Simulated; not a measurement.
# YSi2Pt2: relaxation and properties

Aim: for YSi2Pt2, relax cell and atoms and compute bands, density of states and charges.

Computed with an electronic-structure code (DFT PBE, scalar-relativistic, plane waves, PAW, unless a step's input says otherwise).

## 1. Starting point

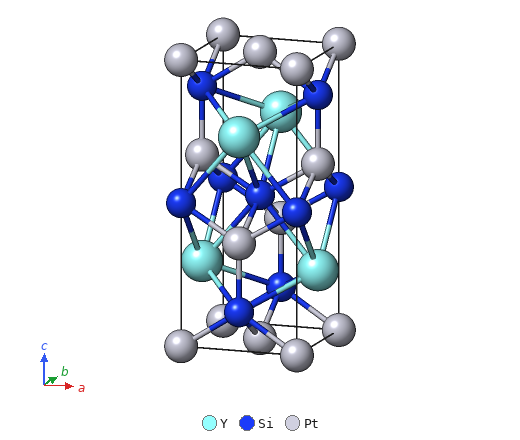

Start, viewed slightly off an axis; yttrium light teal, silicon blue, platinum light grey. Atoms on the faces are drawn again on the opposite ones.

Coordinates:

```xyz
10
Lattice="4.1598 0.0000 0.0000 0.0000 4.1598 0.0000 0.0000 0.0000 9.9082" Properties=species:S:1:pos:R:3 pbc="T T T"
Y     0.0000    2.0799    2.5118
Y     2.0799    0.0000    7.3964
Si    0.0000    0.0000    4.9541
Si    2.0799    2.0799    4.9541
Si    0.0000    2.0799    8.5746
Si    2.0799    0.0000    1.3336
Pt    0.0000    0.0000    0.0000
Pt    2.0799    2.0799    0.0000
Pt    0.0000    2.0799    6.1893
Pt    2.0799    0.0000    3.7189
```

Source of the structure: the Materials Project (structure only).

## 2. Probe: one point at the start

File input.yaml:

```yaml
crystal:
  lattice:
    - [4.15981619, 0.0, 0.0]
    - [0.0, 4.15981619, 0.0]
    - [0.0, 0.0, 9.90821607]
  atoms:
    - { symbol: "Y", position: [0.0, 0.5, 0.25351007] }
    - { symbol: "Y", position: [0.5, 0.0, 0.74648993] }
    - { symbol: Si, position: [0.0, 0.0, 0.5] }
    - { symbol: Si, position: [0.5, 0.5, 0.5] }
    - { symbol: Si, position: [0.0, 0.5, 0.86540124] }
    - { symbol: Si, position: [0.5, 0.0, 0.13459876] }
    - { symbol: Pt, position: [0.0, 0.0, 0.0] }
    - { symbol: Pt, position: [0.5, 0.5, 0.0] }
    - { symbol: Pt, position: [0.0, 0.5, 0.62466413] }
    - { symbol: Pt, position: [0.5, 0.0, 0.37533587] }
basis:
  ecutwfc: 420
kpoints:
  mp_grid: { grid: [4, 4, 2] }
hamiltonian:
  xc: pbe
scf:
  occupations: { method: gaussian, width: 0.1 }
output:
  forces: true
  stress: true
  eigenvalues: true
```

Started as:

```console
$ dft run input.yaml --threads 2 --pin off --max-ram 5120MiB --backend cpu --events-out ev --progress --plain --runs-dir out
```

Standard output, cut to the lines that bear on the results:

```text
Warning: RAYON_NUM_THREADS=2 ignored (pool sized by the plan → 2); use --threads N
[...]
Pseudopotentials: kind: paw
Pseudopotential: Y, paw, valence charge 11, recommended cutoff 420 eV (normal), Y.paw
Pseudopotential: Si, paw, valence charge 4, recommended cutoff 420 eV (normal), Si.paw
Pseudopotential: Pt, paw, valence charge 18, recommended cutoff 420 eV (normal), Pt.paw
Functional definition: PBE
[...]
Crystal: 10 atoms, lattice volume = 171.452 Å³
Basis set: ecut = 420 eV, 3345 PW (Γ), exchange–correlation on 60×60×144 points (8 copies of the dense FFT grid, shifted against one another)
Bands: 66, of which v1, the nominal top of the filled ones, is band 55 counted from 1 (54 counted from 0)
[...]
Entropy (-TS):   -0.020308 eV (-2.031 meV/atom)
Fermi energy:    15.612591 eV
[...]
--- Forces (eV/Å), atoms counted from 1 ---
  atom   1  Y      0.00000000     0.00000000     0.02776526
  atom   2  Y     -0.00000000     0.00000000    -0.02776526
  atom   3  Si     0.00000000     0.00000000    -0.00000000
  atom   4  Si     0.00000000     0.00000000     0.00000000
  atom   5  Si     0.00000000     0.00000000    -0.24815908
  atom   6  Si     0.00000000     0.00000000     0.24815908
  atom   7  Pt     0.00000000     0.00000000     0.00000000
  atom   8  Pt     0.00000000     0.00000000    -0.00000000
[...]
--- Stress (GPa, compression-positive) ---
        2.676835       0.000000       0.000000
        0.000000       2.676835       0.000000
        0.000000       0.000000       2.065646
  P = ⅓ Tr σ = 2.4731 GPa (24.731 kbar)
--- Band table (eV; the first three rows and the last of 12) ---
[...]
```

Run time: 8 s. Hardware: 2 threads of Intel Xeon Platinum 8259CL at 2.50GHz (Skylake/Cascade Lake), shared host; peak memory 0.6 GiB.

Read-out: pressure 2.5 GPa, largest force 0.25 eV/Å, gap on this mesh none (metal). The gap decides the next run's mesh: 8×8×4 points.

[end of part 1 of 3]
